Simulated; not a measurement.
# TiGe2 (Fddd): reference runs

How does TiGe2 come out in PBE? The cell is run as given and disturbed.

All numbers are computed with an electronic-structure code; they aren't measurements. Logs are shortened: lines on timing, memory, paths and dates and some standing lists are left out, and cuts for length are marked.

**1. Starting point**

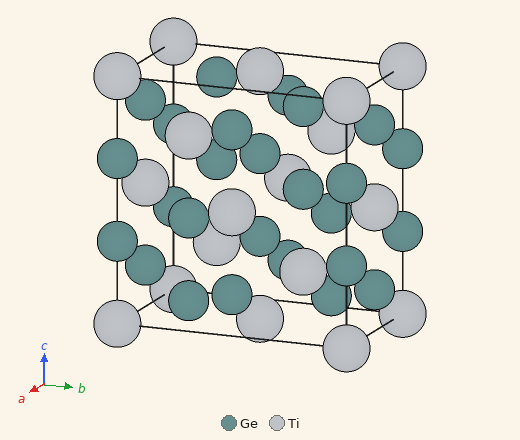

The structure, seen slightly off an axis (germanium teal, titanium light grey).

**2. Single point, PBE**

Input file input.yaml:

```yaml
crystal:
  lattice:
    - [0.0, 4.297, 4.432]
    - [2.515, 0.0, 4.432]
    - [2.515, 4.297, 0.0]
  atoms:
    - { symbol: Ge, position: [0.917, 0.917, 0.583] }
    - { symbol: Ge, position: [0.583, 0.583, 0.917] }
    - { symbol: Ge, position: [0.333, 0.333, 0.667] }
    - { symbol: Ge, position: [0.667, 0.667, 0.333] }
    - { symbol: Ti, position: [0.25, 0.25, 0.25] }
    - { symbol: Ti, position: [0.0, 0.0, 0.0] }
hamiltonian:
  xc: pbe
  pseudopotentials: { kind: paw }
kpoints:
  mp_grid: { grid: [7, 7, 7] }
scf:
  occupations: { method: fermi_dirac, width: 0.05 }
output:
  forces: true
  stress: true
  eigenvalues: true
```

Potentials or basis: built-in PAW.

Command:

```console
$ dft run input.yaml --threads 2 --pin off --max-ram 5120MiB --backend cpu --events-out ev --progress --plain --runs-dir out
```

The program printed:

```text
Warning: RAYON_NUM_THREADS=2 ignored (pool sized by the plan → 2); use --threads N
Engine: dft, aarch64-unknown-linux-gnu
Pseudopotentials: kind: paw
Pseudopotential: Ge, paw, valence charge 14, recommended cutoff 420 eV (normal), Ge.paw
Pseudopotential: Ti, paw, valence charge 12, recommended cutoff 420 eV (normal), Ti.paw
Functional definition: PBE
  parameter kappa = 0.804
  parameter beta = 0.06672455060314922
  exchange = pbe_x(kappa = kappa, mu = beta*pi^2/3)
  correlation = pbe_c(beta = beta)
Crystal: 6 atoms, lattice volume = 95.793 Å³
Basis set: ecut = 420 eV, 1905 PW (Γ), exchange–correlation on 90×72×72 points (8 copies of the dense FFT grid, shifted against one another)
Bands: 48, of which v1, the nominal top of the filled ones, is band 40 counted from 1 (39 counted from 0)
Symmetry: 8 space group operations
Space group: Fddd (ITA 70), of the structure as read, at distance tolerance 4.6e-5 Å
k-points: 64 of 343
Non-local potential: Ge, projectors of the file, l = 0: 2, l = 1: 2, l = 2: 3, l = 3: 1
Non-local potential: Ti, projectors of the file, l = 0: 3, l = 1: 2, l = 2: 3, l = 3: 1
PAW form: soft (Blöchl's): semilocal exchange-correlation on the pseudo side does not see the compensation charge
PAW one-centre angular grid: Ge, 590 points (default); XC on 64 Gauss nodes
PAW one-centre angular grid: Ti, 590 points (default); XC on 64 Gauss nodes
Initial density: superposition of atomic densities (neutral atoms: chi_scale 0, normalization atom), corrected by the library's trained network
Initial wavefunctions: pseudopotential atomic-orbital guess
Functional: x = pbe(κ = 0.804, μ = 0.2195149727645171), c = pbe(β = 0.06672455060314922)
SCF iter   1: F=—  HF=-22181.689041 eV  |F-HF|=—  |Δ(HF+E_count)|=         —  Δρ=4.22e-3  dr2=2.38e-2  ethr=1.77e-3  ⟨swp⟩=5.9  Hψ=12239  notcnv=0  defer=10
preconditioner: auto → Kerker (q_TF=auto, 2.648 Å⁻¹)  [metal: Δε(μ)=0.009 eV  Ē_g=18.870 eV  σ=0.050 eV  W_gap=0.05  n_scr=34 (ndim 8)  ℏωp=30.4 eV  f_vac=0.000  D(μ)=2.76/eV (n_scr^D=16)]
SCF iter   2: F=—  HF=-22181.687374 eV  |F-HF|=—  |Δ(HF+E_count)|=   1.67e-3  Δρ=2.07e-3  dr2=5.66e-3  ethr=2.98e-5  ⟨swp⟩=2.0  Hψ=3927  notcnv=0  defer=81
SCF iter   3: F=—  HF=-22181.687128 eV  |F-HF|=—  |Δ(HF+E_count)|=   2.46e-4  Δρ=4.53e-4  dr2=2.84e-4  ethr=7.08e-6  ⟨swp⟩=2.0  Hψ=3385  notcnv=0  defer=81
SCF iter   4: F=—  HF=-22181.687100 eV  |F-HF|=—  |Δ(HF+E_count)|=   2.75e-5  Δρ=1.49e-4  dr2=2.11e-5  ethr=3.54e-7  ⟨swp⟩=2.0  Hψ=5032  notcnv=0  defer=81
SCF iter   5: F=—  HF=-22181.687074 eV  |F-HF|=—  |Δ(HF+E_count)|=   2.66e-5  Δρ=5.98e-5  dr2=3.46e-6  ethr=2.64e-8  ⟨swp⟩=2.0  Hψ=5008  notcnv=0  defer=81
SCF iter   6: F=—  HF=-22181.687073 eV  |F-HF|=—  |Δ(HF+E_count)|=   4.60e-7  Δρ=1.42e-5  dr2=2.04e-7  ethr=4.32e-9  ⟨swp⟩=2.0  Hψ=3746  notcnv=0  defer=81
SCF iter   7: F=-22181.687073 eV  HF=-22181.687073 eV  |F-HF|=1.16e-9  |Δ(HF+E_count)|=   1.60e-8  Δρ=2.95e-6  dr2=7.79e-9  ethr=1.25e-10  ⟨swp⟩=7.9  Hψ=11026  notcnv=0
SCF 1 converged in 7 iterations: F = -22181.687073 eV  dr2 = 7.79e-9
SCF converged after 7 iterations
Free energy (F): -22181.687073 eV
Harris-Foulkes:  -22181.687073 eV  (|F-HF|=1.16e-9)
Internal energy: -22181.664555 eV  (E = F + TS)
E sigma→0 (E₀):  -22181.675814 eV
Entropy (-TS):   -0.022518 eV (-3.753 meV/atom)
Fermi energy:    13.822974 eV
--- Per-component energies (eV) ---
  E_band       = -598.482936
  E_kinetic    = 997.424544
  E_local      = -9614.219656  (includes V_loc(G=0)·N_el)
  E_nonlocal   = 1688.933373
  E_hartree    = 4214.209051
  E_xc         = -502.467263
  E_vxc        = -509.538113  (∫ρ·V_xc dr)
  E_paw        = -10172.797462  (= ΣΔE_a)
  E_vpaw       = -1589.501113  (= ΣTr[D̂ρ^β])
  E_aug_tail   = 0.001367  (compensation charges beyond the density's cutoff)
  E_ewald      = -8792.748508
  E_smearing   = -0.022518  (= −TS)
  E_closure    = -0.000000  (closes the sum)
  Σ components = -22181.687073   (vs F -22181.687073, Δ=0.00e0)
--- Forces (eV/Å), atoms counted from 1 ---
  atom   1  Ge     0.00000000     0.00000000     0.13656731
  atom   2  Ge     0.00000000     0.00000000    -0.13656731
  atom   3  Ge     0.00000000     0.00000000    -0.13656731
  atom   4  Ge     0.00000000     0.00000000     0.13656731
  atom   5  Ti     0.00000000     0.00000000     0.00000000
  atom   6  Ti     0.00000000     0.00000000     0.00000000
  max |Σ_I F_I| component: 0.00e0 eV/Å
--- Stress (GPa, compression-positive) ---
        3.720473       0.000000       0.000000
        0.000000       8.052425       0.000000
        0.000000       0.000000      -3.299579
  P = ⅓ Tr σ = 2.8244 GPa (28.244 kbar)
--- Band table (eV; the first three rows and the last of 64) ---
  k-point 0: bands = ["-42.8864", "-42.8705", "-19.2590", "-19.1904", "-19.1811", "-19.1761", "-19.1650", "-19.1171", "-10.6677", "-10.6481", "-10.5996", "-10.5902", "-10.5693", "-10.5599", "-10.5488", "-10.5454", "-10.5426", "-10.5241", "-10.5138", "-10.4971", "-10.4956", "-10.4925", "-10.4835", "-10.4776", "-10.4679", "-10.4530", "-10.4470", "-10.4073", "1.0067", "6.4313", "6.5756", "8.7980", "8.8749", "9.4187", "10.2779", "11.5411", "11.6794", "12.0256", "12.0312", "12.2211", "12.8775", "15.4808", "16.0781", "16.2522", "16.4451", "16.8753", "16.9675", "16.9989"]
  k-point 1: bands = ["-42.8858", "-42.8710", "-19.2572", "-19.1985", "-19.1817", "-19.1702", "-19.1641", "-19.1190", "-10.6688", "-10.6522", "-10.5995", "-10.5822", "-10.5781", "-10.5650", "-10.5506", "-10.5449", "-10.5358", "-10.5237", "-10.5147", "-10.4959", "-10.4934", "-10.4888", "-10.4865", "-10.4775", "-10.4649", "-10.4500", "-10.4464", "-10.4106", "1.2000", "5.9905", "6.5078", "7.8388", "9.3718", "9.9393", "10.3366", "11.2428", "11.6912", "11.8456", "12.3664", "12.7823", "12.9577", "15.3122", "16.0524", "16.1351", "16.4161", "16.4778", "16.6592", "16.9232"]
  k-point 2: bands = ["-42.8842", "-42.8725", "-19.2528", "-19.2096", "-19.1845", "-19.1662", "-19.1589", "-19.1231", "-10.6684", "-10.6556", "-10.6159", "-10.5875", "-10.5751", "-10.5705", "-10.5446", "-10.5409", "-10.5357", "-10.5195", "-10.5059", "-10.4947", "-10.4933", "-10.4879", "-10.4835", "-10.4752", "-10.4618", "-10.4540", "-10.4380", "-10.4187", "1.7567", "5.2969", "5.7429", "7.4812", "9.2010", "9.7563", "10.7645", "11.2732", "11.9821", "12.6071", "12.8092", "12.9399", "13.7508", "14.8754", "15.8542", "15.9537", "16.0715", "16.1418", "16.7530", "17.0598"]
  k-point 63: bands = ["-42.8788", "-42.8780", "-19.2275", "-19.2212", "-19.1905", "-19.1858", "-19.1349", "-19.1332", "-10.6639", "-10.6590", "-10.5981", "-10.5944", "-10.5836", "-10.5710", "-10.5543", "-10.5493", "-10.5375", "-10.5375", "-10.4981", "-10.4980", "-10.4907", "-10.4889", "-10.4719", "-10.4708", "-10.4588", "-10.4565", "-10.4248", "-10.4248", "2.8534", "2.8938", "6.6567", "7.5536", "9.2305", "10.4062", "10.9558", "11.6247", "11.9510", "12.2671", "12.6050", "12.7918", "14.8037", "14.8665", "16.0921", "16.1090", "16.2270", "16.4596", "16.6866", "16.8551"]
```

Run time: 9.9 s. Hardware: 2 threads of Arm Neoverse V1, shared host; peak memory 0.53 GiB.

What came out:

```yaml
Free_energy: -22181.6871 eV
Pressure: 2.8 GPa
Largest_force: 0.137 eV/Å
Band_gap_on_the_k_mesh: none (metal or under the smearing width)
```

Forces in eV/Å, atoms in the order of the input:
```
Ge   0.000  0.000  0.137
Ge   0.000  0.000 -0.137
Ge   0.000  0.000 -0.137
Ge   0.000  0.000  0.137
Ti   0.000  0.000  0.000
Ti   0.000  0.000  0.000
```

Stress tensor (GPa, compression positive):
```
 3.72  0.00  0.00
 0.00  8.05  0.00
 0.00  0.00 -3.30
```

**3. Single point, PBE (atoms moved at random, drawn with an rms of 0.05 Å)**

Input file input.yaml:

```yaml
crystal:
  lattice:
    - [0.0, 4.297, 4.432]
    - [2.515, 0.0, 4.432]
    - [2.515, 4.297, 0.0]
  atoms:
    - { symbol: Ge, position: [0.925662, 0.907967, 0.582673] }
    - { symbol: Ge, position: [0.596741, 0.578075, 0.898093] }
    - { symbol: Ge, position: [0.326792, 0.345509, 0.665491] }
    - { symbol: Ge, position: [0.665316, 0.668945, 0.337923] }
    - { symbol: Ti, position: [0.257533, 0.245428, 0.238457] }
    - { symbol: Ti, position: [0.002396, 0.012421, -0.008173] }
hamiltonian:
  xc: pbe
  pseudopotentials: { kind: paw }
kpoints:
  mp_grid: { grid: [7, 7, 7] }
scf:
  occupations: { method: fermi_dirac, width: 0.05 }
output:
  forces: true
  stress: true
  eigenvalues: true
```

Potentials or basis: built-in PAW.

Command:

```console
$ dft run input.yaml --threads 2 --pin off --max-ram 5120MiB --backend cpu --events-out ev --progress --plain --runs-dir out
```

The program printed:

```text
Warning: RAYON_NUM_THREADS=2 ignored (pool sized by the plan → 2); use --threads N
Engine: dft, aarch64-unknown-linux-gnu
Pseudopotentials: kind: paw
Pseudopotential: Ge, paw, valence charge 14, recommended cutoff 420 eV (normal), Ge.paw
Pseudopotential: Ti, paw, valence charge 12, recommended cutoff 420 eV (normal), Ti.paw
Functional definition: PBE
  parameter kappa = 0.804
  parameter beta = 0.06672455060314922
[... 47 lines left out ...]
  Σ components = -22181.616294   (vs F -22181.616294, Δ=0.00e0)
--- Forces (eV/Å), atoms counted from 1 ---
  atom   1  Ge     0.03723269    -0.70279878     0.31202061
  atom   2  Ge     0.45220553     0.11256080    -0.21387168
  atom   3  Ge    -0.38918411     0.34374547    -0.12790281
  atom   4  Ge    -0.19142380    -0.35445244     0.28261778
  atom   5  Ti     0.16059541     0.13739179    -0.01962509
  atom   6  Ti    -0.06943023     0.46355404    -0.23324507
  max |Σ_I F_I| component: 6.26e-6 eV/Å
--- Stress (GPa, compression-positive) ---
        3.499707      -0.465144       0.304986
       -0.465144       8.919088      -0.993317
        0.304986      -0.993317      -3.064059
  P = ⅓ Tr σ = 3.1182 GPa (31.182 kbar)
--- Band table (eV; the first three rows and the last of 172) ---
  k-point 0: bands = ["-42.8958", "-42.8795", "-19.2687", "-19.1976", "-19.1913", "-19.1841", "-19.1738", "-19.1225", "-10.6842", "-10.6661", "-10.6026", "-10.5991", "-10.5649", "-10.5640", "-10.5603", "-10.5449", "-10.5389", "-10.5256", "-10.5145", "-10.4977", "-10.4967", "-10.4902", "-10.4881", "-10.4715", "-10.4707", "-10.4454", "-10.4432", "-10.4021", "0.9813", "6.3597", "6.6430", "8.8271", "8.8749", "9.3032", "10.3001", "11.5394", "11.5817", "11.9917", "12.0866", "12.3084", "12.8654", "15.4888", "16.0549", "16.2509", "16.4502", "16.8353", "16.9544", "17.0206"]
  k-point 1: bands = ["-42.8952", "-42.8801", "-19.2671", "-19.2087", "-19.1883", "-19.1793", "-19.1723", "-19.1243", "-10.6846", "-10.6692", "-10.6024", "-10.5900", "-10.5817", "-10.5686", "-10.5502", "-10.5447", "-10.5370", "-10.5247", "-10.5151", "-10.4977", "-10.4942", "-10.4885", "-10.4870", "-10.4773", "-10.4645", "-10.4482", "-10.4385", "-10.4057", "1.1728", "5.9217", "6.5939", "7.8314", "9.3202", "9.9088", "10.3011", "11.2525", "11.6761", "11.8086", "12.4486", "12.7645", "12.9917", "15.3114", "16.0186", "16.1267", "16.4453", "16.4934", "16.6087", "16.9073"]
  k-point 2: bands = ["-42.8935", "-42.8817", "-19.2633", "-19.2214", "-19.1906", "-19.1749", "-19.1655", "-19.1283", "-10.6827", "-10.6717", "-10.6201", "-10.5903", "-10.5793", "-10.5721", "-10.5491", "-10.5402", "-10.5362", "-10.5191", "-10.5055", "-10.4971", "-10.4943", "-10.4871", "-10.4847", "-10.4776", "-10.4613", "-10.4531", "-10.4320", "-10.4146", "1.7212", "5.3294", "5.6872", "7.5066", "9.1538", "9.7913", "10.7525", "11.2690", "11.9070", "12.6365", "12.7589", "12.9860", "13.7969", "14.8544", "15.8197", "15.9278", "16.0535", "16.1879", "16.7738", "17.0092"]
  k-point 171: bands = ["-42.8915", "-42.8836", "-19.2561", "-19.2298", "-19.1933", "-19.1779", "-19.1581", "-19.1340", "-10.6819", "-10.6703", "-10.6351", "-10.5899", "-10.5823", "-10.5771", "-10.5429", "-10.5343", "-10.5251", "-10.5201", "-10.5146", "-10.4984", "-10.4932", "-10.4780", "-10.4739", "-10.4679", "-10.4658", "-10.4525", "-10.4419", "-10.4173", "2.5640", "4.2376", "5.2173", "7.2660", "8.8916", "9.9644", "10.6493", "11.8256", "12.3415", "12.6592", "13.2293", "13.7577", "14.3564", "14.6279", "15.5281", "15.7517", "15.8673", "16.1818", "16.8069", "17.1083"]
```

Run time: 41 s. Hardware: 2 threads of Arm Neoverse V1, shared host; peak memory 0.78 GiB.

What came out:

* Free energy: -22181.6163 eV
* Pressure: 3.1 GPa
* Largest force: 0.770 eV/Å
* Band gap on the k mesh: none (metal or under the smearing width)

Forces in eV/Å, atoms in the order of the input:
```
Ge   0.037 -0.703  0.312
Ge   0.452  0.113 -0.214
Ge  -0.389  0.344 -0.128
Ge  -0.191 -0.354  0.283
Ti   0.161  0.137 -0.020
Ti  -0.069  0.464 -0.233
```

Stress tensor (GPa, compression positive):
```
 3.50 -0.47  0.30
-0.47  8.92 -0.99
 0.30 -0.99 -3.06
```
